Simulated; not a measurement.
## Geometry relaxation of Al₂₃N₂₄ (charge −1) (part 4 of 4)

Al₂₃N₂₄ (defect cell, 47 atoms in the cell, total charge −1); DFT PBE, scalar-relativistic, plane waves, PAW, spin-polarised; cutoff 420 eV, 2×2×2 k-mesh, Gaussian smearing of 0.01 eV, collinear spins. The structure derives from a Materials Project entry. It belongs to a series of runs on one base structure; here: Al vacancy (site b), charge -1, atoms relaxed at the host's cell.

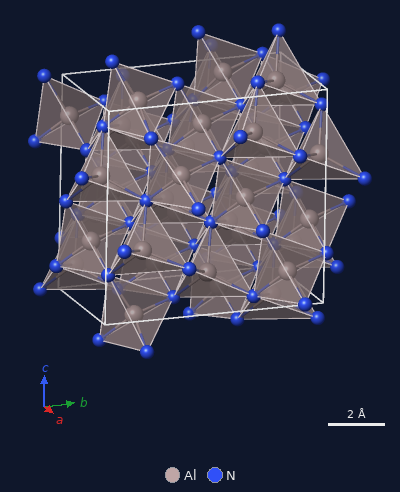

Figure 1. The geometry at step 3 of the log (polyhedral view of the cell of the calculation, seen slightly off an axis; polyhedra are completed across the faces of the cell).

### File populations.tsv, continued
```
19	Al	0_3S	-	0.284456	0.284590
19	Al	1_3P	-	0.675703	0.676580
20	Al	0_3S	-	0.281999	0.284009
20	Al	1_3P	-	0.674566	0.678081
21	Al	0_3S	-	0.284456	0.284590
21	Al	1_3P	-	0.675703	0.676580
22	Al	0_3S	-	0.281999	0.284009
22	Al	1_3P	-	0.674566	0.678081
23	N	0_2S	-	0.734612	0.721256
23	N	1_2P	-	2.451616	1.964228
24	N	0_2S	-	0.702473	0.702414
24	N	1_2P	-	2.321779	2.312711
25	N	0_2S	-	0.702429	0.702518
25	N	1_2P	-	2.318237	2.315201
26	N	0_2S	-	0.702473	0.702414
26	N	1_2P	-	2.321779	2.312711
27	N	0_2S	-	0.702429	0.702518
27	N	1_2P	-	2.318237	2.315201
28	N	0_2S	-	0.703595	0.703334
28	N	1_2P	-	2.318107	2.308866
29	N	0_2S	-	0.702473	0.702414
29	N	1_2P	-	2.321779	2.312711
30	N	0_2S	-	0.702429	0.702518
30	N	1_2P	-	2.318237	2.315201
31	N	0_2S	-	0.703595	0.703334
31	N	1_2P	-	2.318107	2.308866
32	N	0_2S	-	0.703595	0.703334
32	N	1_2P	-	2.318107	2.308866
33	N	0_2S	-	0.703529	0.703660
33	N	1_2P	-	2.313455	2.312025
34	N	0_2S	-	0.703681	0.703923
34	N	1_2P	-	2.322347	2.307835
35	N	0_2S	-	0.729469	0.717159
35	N	1_2P	-	2.431817	2.030926
36	N	0_2S	-	0.729469	0.717159
36	N	1_2P	-	2.431817	2.030926
37	N	0_2S	-	0.708905	0.707684
37	N	1_2P	-	2.336905	2.272145
38	N	0_2S	-	0.704848	0.704125
38	N	1_2P	-	2.324219	2.302249
39	N	0_2S	-	0.729469	0.717159
39	N	1_2P	-	2.431817	2.030926
40	N	0_2S	-	0.702854	0.703059
40	N	1_2P	-	2.318783	2.315681
41	N	0_2S	-	0.702854	0.703059
41	N	1_2P	-	2.318783	2.315681
42	N	0_2S	-	0.702854	0.703059
42	N	1_2P	-	2.318783	2.315681
43	N	0_2S	-	0.708905	0.707684
43	N	1_2P	-	2.336905	2.272145
44	N	0_2S	-	0.704848	0.704125
44	N	1_2P	-	2.324219	2.302249
45	N	0_2S	-	0.708905	0.707684
45	N	1_2P	-	2.336905	2.272145
46	N	0_2S	-	0.704848	0.704125
46	N	1_2P	-	2.324219	2.302249
```

### Trajectory as extended XYZ (Å, eV, eV/Å), 4 frames, from step=1 to step=4
```
47
Lattice="6.2604 0.0000 -5.0180 -3.1302 -5.4217 -5.0180 -3.1302 5.4217 -5.0180" Properties=species:S:1:pos:R:3:forces:R:3 step=1 energy=-21628.06379
Al   -1.5363    0.9028   -7.5177   -0.6469   0.2571  -0.2267
Al   -1.5485    0.9239   -2.4918   -0.1514  -0.6583  -0.3104
Al    3.1151   -1.8317   -7.5177    0.5461   0.4317  -0.2267
Al    0.0093    3.5899   -7.5098   -0.4944   0.4602  -0.3104
Al    1.5726    0.8944   -7.5366    0.1537  -0.0074  -0.0580
Al    1.5514    0.9289   -2.4996    0.1008  -0.6888  -0.2267
Al   -4.7212    0.9078   -7.5098    0.6458   0.1980  -0.3104
Al   -3.1260   -1.7961   -7.5366   -0.0704   0.1368  -0.0580
Al    1.5534   -4.5200   -7.5366   -0.0832  -0.1294  -0.0580
Al    3.1302    3.6145   -7.5504    0.0000   0.0000  -0.4265
Al    0.0000   -1.8072   -7.5308    0.0000   0.0000  -0.0307
Al    4.6680   -0.8962   -5.0326    0.3967  -0.2984  -0.0707
Al   -3.1229    1.7799   -5.0326    0.0601   0.4928  -0.0707
Al    3.1217    1.8099   -5.0272   -0.0035  -0.0937   0.0751
Al    1.5536   -0.9082   -5.0320    0.0773  -0.0128   0.7271
Al   -1.5451    4.5380   -5.0326   -0.4568  -0.1944  -0.0707
Al    0.0026    1.8066   -5.0177   -0.0851  -0.0552   0.0358
Al   -3.1309   -3.6119   -5.0177    0.0904  -0.0461   0.0358
Al   -0.0018    1.8053  -10.0357   -0.0053   0.1013   0.0358
Al    1.5671   -0.9123  -10.0452    0.0829   0.0438   0.0751
Al    0.0018   -3.6022   -5.0320   -0.0497  -0.0605   0.7271
Al   -1.5586   -0.8975  -10.0452   -0.0794   0.0499   0.0751
Al   -1.5554   -0.9113   -5.0320   -0.0276   0.0733   0.7271
N    -3.1302    3.6145   -5.4070    0.0000   0.0000   0.2328
N    -1.5508    0.9008   -5.6214    0.1409  -0.0358  -0.0654
N     4.6927    0.9111   -5.6071   -0.0518   0.1921   0.1043
N     3.1206   -1.8182   -5.6214   -0.1014  -0.1041  -0.0654
N     0.0078    3.6130   -5.6071    0.1922  -0.0511   0.1043
N     1.5619    0.9042   -5.6279   -0.0312   0.1252  -0.1406
N    -1.5698   -4.5043   -5.6214   -0.0394   0.1399  -0.0654
N     1.5599    0.8976  -10.6252   -0.1404  -0.1409   0.1043
N    -3.1291   -1.8103   -5.6279   -0.0928  -0.0896  -0.1406
N    -1.5630    0.9061  -10.6459    0.1240  -0.0356  -0.1406
N     0.0000   -1.8072  -10.6473    0.0000   0.0000   0.0351
N     0.0000   -1.8072   -5.6186    0.0000   0.0000  -0.3225
N    -1.7313   -0.8087   -3.1624   -0.1922   0.1173  -0.0283
N    -3.1293    1.6158   -8.1804   -0.0055  -0.2251  -0.0283
N     3.1330    1.8018   -8.1224   -0.0748   0.0433   0.1345
N     1.5572   -0.9118   -8.1304   -0.2641  -0.0616   0.0051
N     1.7304   -0.8071   -3.1624    0.1977   0.1078  -0.0283
N     0.0109    1.8016   -8.1260    0.1716  -0.1286  -0.0114
N    -0.0005    1.8195   -3.1080    0.0256   0.2130  -0.0114
N     3.1199   -3.6211   -8.1260   -0.1972  -0.0843  -0.0114
N    -4.6920   -0.8984   -8.1224   -0.0001  -0.0864   0.1345
N    -0.0031   -3.6035   -8.1304    0.0787   0.2595   0.0051
N     1.5590    4.5184   -8.1224    0.0749   0.0432   0.1345
N    -1.5541   -0.9064   -8.1304    0.1854  -0.1979   0.0051
47
Lattice="6.2604 0.0000 -5.0180 -3.1302 -5.4217 -5.0180 -3.1302 5.4217 -5.0180" Properties=species:S:1:pos:R:3:forces:R:3 step=2 energy=-21628.15063
Al   -1.5481    0.9076   -7.5232   -0.2837   0.0892  -0.0957
Al   -1.5474    0.9095   -2.4963   -0.0652  -0.2949  -0.1395
Al    3.1252   -1.8239   -7.5232    0.2191   0.2011  -0.0957
Al   -0.0038    3.5961   -7.5143   -0.2227   0.2039  -0.1395
Al    1.5771    0.8905   -7.5401    0.0203  -0.0028  -0.0060
Al    1.5532    0.9163   -2.5051    0.0646  -0.2903  -0.0957
Al   -4.7093    0.9160   -7.5143    0.2880   0.0909  -0.1395
Al   -3.1249   -1.7903   -7.5401   -0.0077   0.0190  -0.0060
Al    1.5478   -4.5219   -7.5401   -0.0126  -0.0162  -0.0060
Al    3.1302    3.6145   -7.5687    0.0000   0.0000  -0.1347
Al    0.0000   -1.8072   -7.5282    0.0000   0.0000   0.0180
Al    4.6724   -0.9019   -5.0354    0.1442  -0.1043  -0.0366
Al   -3.1203    1.7865   -5.0354    0.0183   0.1770  -0.0366
Al    3.1190    1.8094   -5.0289    0.0120  -0.0142   0.0237
Al    1.5517   -0.9082   -5.0122    0.0374  -0.0100   0.3195
Al   -1.5521    4.5370   -5.0354   -0.1625  -0.0727  -0.0366
Al   -0.0009    1.8047   -5.0164   -0.0124  -0.0117  -0.0175
Al   -3.1276   -3.6140   -5.0164    0.0163  -0.0049  -0.0175
Al   -0.0017    1.8093  -10.0345   -0.0039   0.0166  -0.0175
Al    1.5688   -0.9145  -10.0470    0.0063   0.0175   0.0237
Al    0.0028   -3.6006   -5.0122   -0.0274  -0.0274   0.3195
Al   -1.5576   -0.8950  -10.0470   -0.0183  -0.0033   0.0237
Al   -1.5545   -0.9130   -5.0122   -0.0100   0.0374   0.3195
N    -3.1302    3.6145   -5.3996    0.0000   0.0000   0.1600
N    -1.5503    0.8957   -5.6242    0.0498   0.0268   0.0147
N     4.6923    0.9122   -5.6065   -0.0162   0.0600   0.0576
N     3.1160   -1.8162   -5.6242   -0.0017  -0.0565   0.0147
N     0.0089    3.6128   -5.6065    0.0600  -0.0159   0.0576
N     1.5587    0.9031   -5.6307    0.0140   0.0607  -0.0367
N    -1.5657   -4.5013   -5.6242   -0.0481   0.0297   0.0147
N     1.5592    0.8968  -10.6245   -0.0438  -0.0440   0.0576
N    -3.1265   -1.8125   -5.6307   -0.0596  -0.0183  -0.0367
N    -1.5624    0.9095  -10.6487    0.0456  -0.0425  -0.0367
N     0.0000   -1.8072  -10.6585    0.0000   0.0000   0.0634
N     0.0000   -1.8072   -5.6175    0.0000   0.0000  -0.1452
N    -1.7214   -0.8150   -3.1538   -0.1401   0.0850  -0.0370
N    -3.1287    1.6275   -8.1719   -0.0036  -0.1639  -0.0370
N     3.1362    1.7979   -8.1233   -0.0503   0.0375   0.0397
N     1.5536   -0.9162   -8.1322   -0.1047  -0.0059  -0.0226
N     1.7200   -0.8125   -3.1538    0.1437   0.0788  -0.0370
N     0.0125    1.7995   -8.1237    0.0754  -0.0326  -0.0506
N     0.0005    1.8219   -3.1056   -0.0095   0.0816  -0.0506
N     3.1173   -3.6214   -8.1237   -0.0659  -0.0490  -0.0506
N    -4.6902   -0.8938   -8.1233   -0.0074  -0.0623   0.0397
N    -0.0052   -3.5982   -8.1322    0.0472   0.0936  -0.0226
N     1.5540    4.5176   -8.1233    0.0577   0.0248   0.0397
N    -1.5485   -0.9073   -8.1322    0.0575  -0.0877  -0.0226
47
Lattice="6.2604 0.0000 -5.0180 -3.1302 -5.4217 -5.0180 -3.1302 5.4217 -5.0180" Properties=species:S:1:pos:R:3:forces:R:3 step=3 energy=-21628.17388
Al   -1.5563    0.9058   -7.5277   -0.0091  -0.0010   0.0002
Al   -1.5513    0.9011   -2.5023    0.0064  -0.0074  -0.0089
Al    3.1277   -1.8159   -7.5277    0.0037   0.0084   0.0002
Al   -0.0091    3.6038   -7.5204   -0.0096  -0.0018  -0.0089
Al    1.5736    0.8908   -7.5409   -0.0102  -0.0005   0.0107
Al    1.5588    0.9101   -2.5097    0.0054  -0.0074   0.0002
Al   -4.7000    0.9168   -7.5204    0.0032   0.0092  -0.0089
Al   -3.1234   -1.7935   -7.5409    0.0056  -0.0085   0.0107
Al    1.5498   -4.5191   -7.5409    0.0046   0.0091   0.0107
Al    3.1302    3.6145   -7.5738    0.0000   0.0000  -0.0057
Al    0.0000   -1.8072   -7.5226    0.0000   0.0000   0.0074
Al    4.6757   -0.9037   -5.0347   -0.0251   0.0168   0.0018
Al   -3.1203    1.7902   -5.0347   -0.0020  -0.0301   0.0018
Al    3.1211    1.8108   -5.0289    0.0014   0.0049  -0.0014
Al    1.5545   -0.9079   -4.9989   -0.0019  -0.0022   0.0143
Al   -1.5553    4.5351   -5.0347    0.0271   0.0134   0.0018
Al   -0.0001    1.8046   -5.0208    0.0062   0.0017  -0.0099
Al   -3.1279   -3.6132   -5.0208   -0.0045   0.0045  -0.0099
Al   -0.0022    1.8086  -10.0388   -0.0017  -0.0062  -0.0099
Al    1.5666   -0.9133  -10.0469   -0.0050  -0.0013  -0.0014
Al    0.0016   -3.6031   -4.9989   -0.0010   0.0027   0.0143
Al   -1.5575   -0.8975  -10.0469    0.0036  -0.0037  -0.0014
Al   -1.5561   -0.9107   -4.9989    0.0029  -0.0005   0.0143
N    -3.1302    3.6145   -5.3776    0.0000   0.0000  -0.0061
N    -1.5503    0.8968   -5.6246    0.0029   0.0218   0.0001
N     4.6921    0.9123   -5.6077    0.0052  -0.0120   0.0002
N     3.1169   -1.8167   -5.6246    0.0175  -0.0134   0.0001
N     0.0091    3.6129   -5.6077   -0.0129   0.0015   0.0002
N     1.5612    0.9039   -5.6313   -0.0063   0.0107  -0.0052
N    -1.5666   -4.5018   -5.6246   -0.0204  -0.0084   0.0001
N     1.5592    0.8965  -10.6257    0.0078   0.0104   0.0002
N    -3.1285   -1.8108   -5.6313   -0.0061  -0.0108  -0.0052
N    -1.5629    0.9069  -10.6493    0.0124   0.0001  -0.0052
N     0.0000   -1.8072  -10.6591    0.0000   0.0000   0.0096
N     0.0000   -1.8072   -5.6134    0.0000   0.0000  -0.0050
N    -1.7300   -0.8110   -3.1536   -0.0133   0.0056  -0.0097
N    -3.1279    1.6181   -8.1717    0.0018  -0.0143  -0.0097
N     3.1320    1.7979   -8.1224   -0.0056   0.0182   0.0020
N     1.5472   -0.9151   -8.1336   -0.0034   0.0050   0.0007
N     1.7278   -0.8071   -3.1536    0.0115   0.0087  -0.0097
N     0.0104    1.8007   -8.1283    0.0046   0.0051   0.0053
N     0.0005    1.8195   -3.1103   -0.0067   0.0014   0.0053
N     3.1193   -3.6202   -8.1283    0.0021  -0.0065   0.0053
N    -4.6881   -0.8974   -8.1224   -0.0130  -0.0139   0.0020
N    -0.0010   -3.5932   -8.1336    0.0061   0.0005   0.0007
N     1.5561    4.5212   -8.1224    0.0186  -0.0043   0.0020
N    -1.5462   -0.9134   -8.1336   -0.0026  -0.0055   0.0007
47
Lattice="6.2604 0.0000 -5.0180 -3.1302 -5.4217 -5.0180 -3.1302 5.4217 -5.0180" Properties=species:S:1:pos:R:3:forces:R:3 step=4 energy=-21628.17419
Al   -1.5566    0.9052   -7.5279   -0.0016   0.0009   0.0002
Al   -1.5518    0.9011   -2.5031    0.0046  -0.0011  -0.0025
Al    3.1273   -1.8154   -7.5279    0.0015   0.0010   0.0002
Al   -0.0089    3.6042   -7.5212   -0.0033  -0.0034  -0.0025
Al    1.5728    0.8914   -7.5402   -0.0025  -0.0011   0.0034
Al    1.5595    0.9102   -2.5098    0.0001  -0.0018   0.0002
Al   -4.6998    0.9164   -7.5212   -0.0013   0.0046  -0.0025
Al   -3.1235   -1.7945   -7.5402    0.0022  -0.0016   0.0034
Al    1.5507   -4.5186   -7.5402    0.0003   0.0027   0.0034
Al    3.1302    3.6145   -7.5734    0.0000   0.0000   0.0008
Al    0.0000   -1.8072   -7.5216    0.0000   0.0000   0.0002
Al    4.6751   -0.9033   -5.0344   -0.0132   0.0095   0.0023
Al   -3.1204    1.7895   -5.0344   -0.0016  -0.0161   0.0023
Al    3.1214    1.8110   -5.0286    0.0003   0.0019   0.0003
Al    1.5550   -0.9078   -4.9989   -0.0031  -0.0015   0.0042
Al   -1.5547    4.5354   -5.0344    0.0148   0.0067   0.0023
Al    0.0001    1.8054   -5.0212    0.0017  -0.0014  -0.0024
Al   -3.1287   -3.6134   -5.0212    0.0003   0.0022  -0.0024
Al   -0.0016    1.8080  -10.0392   -0.0020  -0.0008  -0.0024
Al    1.5663   -0.9131  -10.0466   -0.0018  -0.0007   0.0003
Al    0.0014   -3.6036   -4.9989    0.0002   0.0035   0.0042
Al   -1.5574   -0.8978  -10.0466    0.0015  -0.0012   0.0003
Al   -1.5564   -0.9102   -4.9989    0.0029  -0.0020   0.0042
N    -3.1302    3.6145   -5.3774    0.0000   0.0000  -0.0061
N    -1.5499    0.8979   -5.6247   -0.0007   0.0052  -0.0007
N     4.6918    0.9118   -5.6082    0.0007  -0.0049   0.0010
N     3.1177   -1.8175   -5.6247    0.0048  -0.0020  -0.0007
N     0.0088    3.6134   -5.6082   -0.0046   0.0019   0.0010
N     1.5610    0.9047   -5.6311   -0.0011   0.0020  -0.0022
N    -1.5677   -4.5021   -5.6247   -0.0041  -0.0031  -0.0007
N     1.5598    0.8965  -10.6263    0.0039   0.0030   0.0010
N    -3.1291   -1.8113   -5.6311   -0.0012  -0.0020  -0.0022
N    -1.5621    0.9066  -10.6491    0.0023   0.0000  -0.0022
N     0.0000   -1.8072  -10.6584    0.0000   0.0000   0.0034
N     0.0000   -1.8072   -5.6128    0.0000   0.0000  -0.0011
N    -1.7320   -0.8100   -3.1547   -0.0028   0.0007  -0.0026
N    -3.1278    1.6159   -8.1728    0.0008  -0.0027  -0.0026
N     3.1311    1.7987   -8.1221   -0.0006   0.0079  -0.0026
N     1.5464   -0.9144   -8.1331    0.0000   0.0016   0.0006
N     1.7296   -0.8059   -3.1547    0.0020   0.0021  -0.0026
N     0.0102    1.8010   -8.1284    0.0013   0.0020   0.0020
N     0.0004    1.8192   -3.1104   -0.0023   0.0001   0.0020
N     3.1197   -3.6201   -8.1284    0.0011  -0.0021   0.0020
N    -4.6884   -0.8986   -8.1221   -0.0066  -0.0045  -0.0026
N     0.0000   -3.5929   -8.1331    0.0014  -0.0008   0.0006
N     1.5572    4.5216   -8.1221    0.0072  -0.0034  -0.0026
N    -1.5464   -0.9144   -8.1331   -0.0014  -0.0008   0.0006
```

### Results in brief

| quantity | value |
| --- | --- |
| outcome | converged |
| electrons treated | 190 |
| free energy | −21628.1742 eV |
| Fermi energy | 7.408 eV |
| gap on the k-point mesh | none (metallic) |
| net moment of the cell | 2.00 μB |
| integrated absolute moment | 2.14 μB |
| final volume | 510.97 Å³ |
| largest force (length of the vector) at the end | 0.016 eV/Å |
| hardware | 4 threads of Intel Xeon (Granite Rapids), 32 GiB of memory available, shared host |
| wall time | 35 s (CPU time 2.2 min) |
| peak memory | 1.7 GiB |

### Remarks

The cell is charged and computed with a neutralising background, so its energy and pressure depend on the cell and aren't those of a real crystal.
